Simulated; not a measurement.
A series of calculations on Zr₂Ir

Part 1: Relaxation

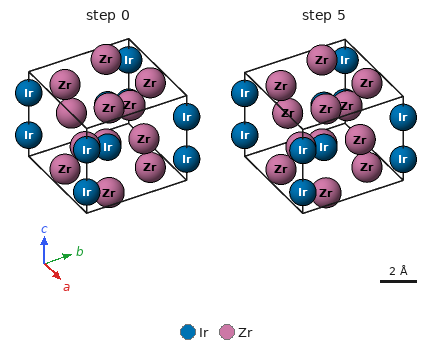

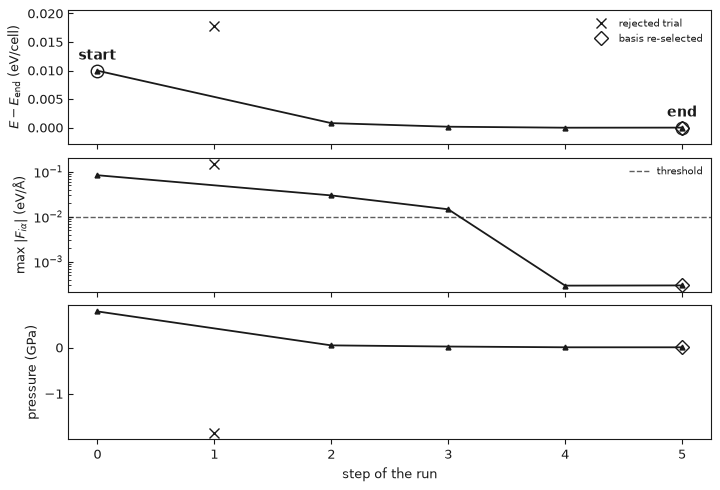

First and last geometry of a relaxation of solid Zr2Ir (built on the Zr2Ir-type type), with the history of the run. Style: spheres-only. Shown: the conventional cell (2 times the calculation's cell), from a free direction. Lengths and directions refer to the drawn axes.

Computed with DFT PBE, scalar-relativistic, plane waves, PAW.

Input file:
```yaml
crystal:
  lattice:
    - [-3.25088755, 3.25088755, 2.89683748]
    - [3.25088755, -3.25088755, 2.89683748]
    - [3.25088755, 3.25088755, -2.89683748]
  atoms:
    - { symbol: Ir, position: [0.75, 0.75, 0.0] }
    - { symbol: Ir, position: [0.25, 0.25, 0.0] }
    - { symbol: Zr, position: [0.67397406, 0.17397406, 0.84794812] }
    - { symbol: Zr, position: [0.32602594, 0.82602594, 0.15205188] }
    - { symbol: Zr, position: [0.82602594, 0.67397406, 0.5] }
    - { symbol: Zr, position: [0.17397406, 0.32602594, 0.5] }
basis:
  ecutwfc: 420
  ecutrho_ratio: 4
kpoints:
  mp_grid: { grid: [8, 8, 8] }
hamiltonian:
  xc: pbe
scf:
  occupations: { method: gaussian, width: 0.05 }
output:
  forces: true
  stress: true
  eigenvalues: true
relax:
  f_tol: 0.01
  max_steps: 60
  cell: { stress_tol: 0.04 }
```

Run as
```bash
dft run input.yaml --threads 4 --pin off --max-ram 7168MiB --backend cpu --events-out ev --progress --plain --runs-dir out
```

Question: Read the history and describe the run.

Answer: It converged. The largest moves relative to the cell, 0.028 Å, are those of Zr3, Zr4, Zr5 and Zr6. Zr5 goes along [−1 1 0]. Ir stays in place. Cell: a = b 6.502 → 6.528 Å (+0.4 %), c 5.794 → 5.744 Å (−0.9 %). Volume −0.1 %. Some distances before and after: Zr3–Zr4 3.199 → 3.156 Å, Zr3–Zr5 3.398 → 3.423 Å, Ir1–Ir2 2.897 → 2.872 Å, Ir1–Zr3 2.805 → 2.815 Å. The space group stays I4/mcm (No. 140). Over 3 accepted moves (5 points after the start) the energy falls by 10.0 meV per cell of the calculation. The largest force component goes from 0.084 to 0.0003 eV/Å. Pressure: 0.78 GPa at the start and 0.01 GPa at the end. The line search rejected the trial step at point 1 of the run, counted from 0. At 1 point the geometry stayed and the basis and grid were re-selected for the new cell (energy shift of less than 0.05 meV per cell of the calculation at most each time). Cost: 30 s on 4 threads of Arm Neoverse V2 (shared host), peak memory 0.67 GiB.

Part 2: A change

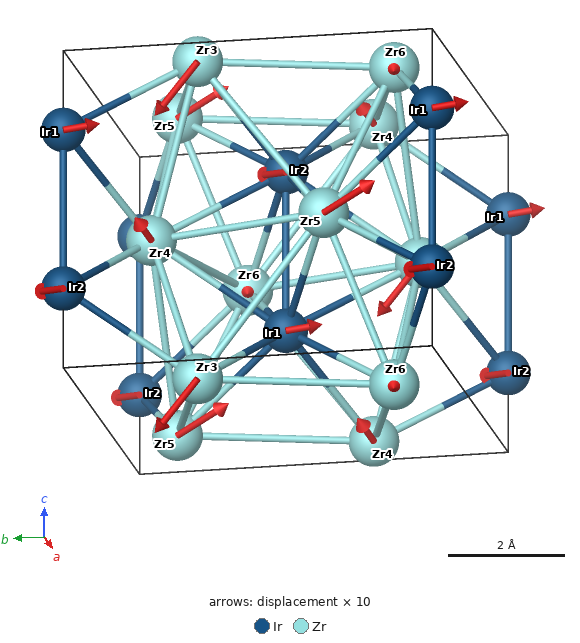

Crystalline Zr$_{2}$Ir (built on the Zr2Ir-type type). The red arrows show how the atoms are displaced (without the part that the change of the cell carries along), magnified 10 times. Besides, the cell is strained by +2.4 % along [2 2 1], +0.5 % along [1 0 −3], −0.8 % along [2 −2 1] (volume +2.0 %). Style: ball-and-stick. Shown: the conventional cell (2 times the calculation's cell), from a free direction. Lengths and directions refer to the drawn axes.

Method: DFT PBE, scalar-relativistic, plane waves, PAW. Settings: plane-wave cutoff 420 eV; k-point mesh 8 × 8 × 8; occupations gaussian; smearing width 0.05 eV; no spin polarisation.

Describe the displacements and the computed response.

Atoms are displaced by up to 0.12 Å (root mean square over those that move 0.09 Å) relative to the cell: Ir2 0.10 Å along [3 3 1], Zr3 0.12 Å along [1 2 −2]. No relaxation follows. It costs 41.1 meV per atom. Pressure: 0.0 GPa before, −0.6 GPa after. The principal stresses (compression positive) are 1.6 GPa along [1 −2 2], −0.4 GPa along [3 −1 −3], −2.9 GPa along [2 2 1]. The largest force is 1.2 eV/Å, on Zr3, along [−1 −2 3]. The forces mostly point back along the displacements (cosine −0.93). Among the bonded contacts that change: Ir–Zr 2.815 → 2.646 to 3.033 Å, Zr–Zr 3.637 → 3.639 to 3.846 Å, Zr–Zr 3.156 → 3.180 to 3.348 Å, Zr–Zr 3.423 → 3.306 to 3.592 Å. The space group (tolerance 0.01 Å) goes from I4/mcm (No. 140) to P1 (No. 1).

Part 3: Distortion

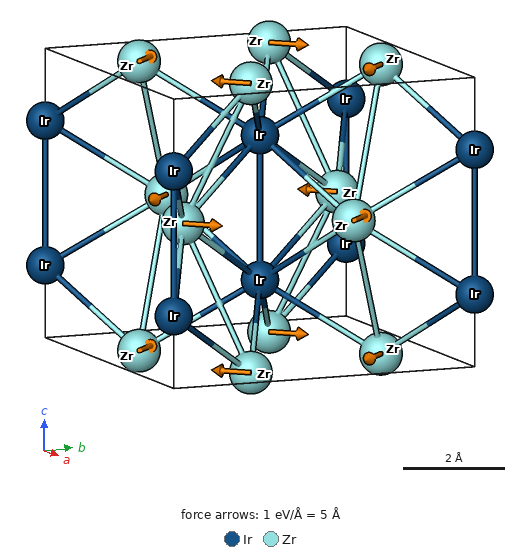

A changed version of crystalline Zr2Ir (built on the Zr2Ir-type type), with the computed forces as orange arrows. Besides, the cell is strained by +2.0 % along c and none across it (volume +2.0 %). A ball-and-stick model of the conventional cell (2 times the calculation's cell), seen slightly off an axis. Lengths and directions refer to the drawn axes.

Level of theory: DFT PBE, scalar-relativistic, plane waves, PAW. (plane-wave cutoff 420 eV; k-point mesh 8 × 8 × 8; occupations gaussian; smearing width 0.05 eV; no spin polarisation)

Describe the distortion and the response.

The atoms keep their fractional coordinates. No relaxation follows. Near-neighbour distances before and after: Ir–Ir 2.872 → 2.929 Å, Zr–Zr 3.222 → 3.273 Å, Ir–Zr 2.815 → 2.829 Å. The space group stays I4/mcm (No. 140). The energy rises by 6.0 meV per atom. The pressure goes from 0.0 to −2.8 GPa. The principal stresses (compression positive) are −4.6 GPa along c and −1.9 GPa across it. The largest forces, 0.17 eV/Å, act on 4 Zr atoms of the calculation's cell.
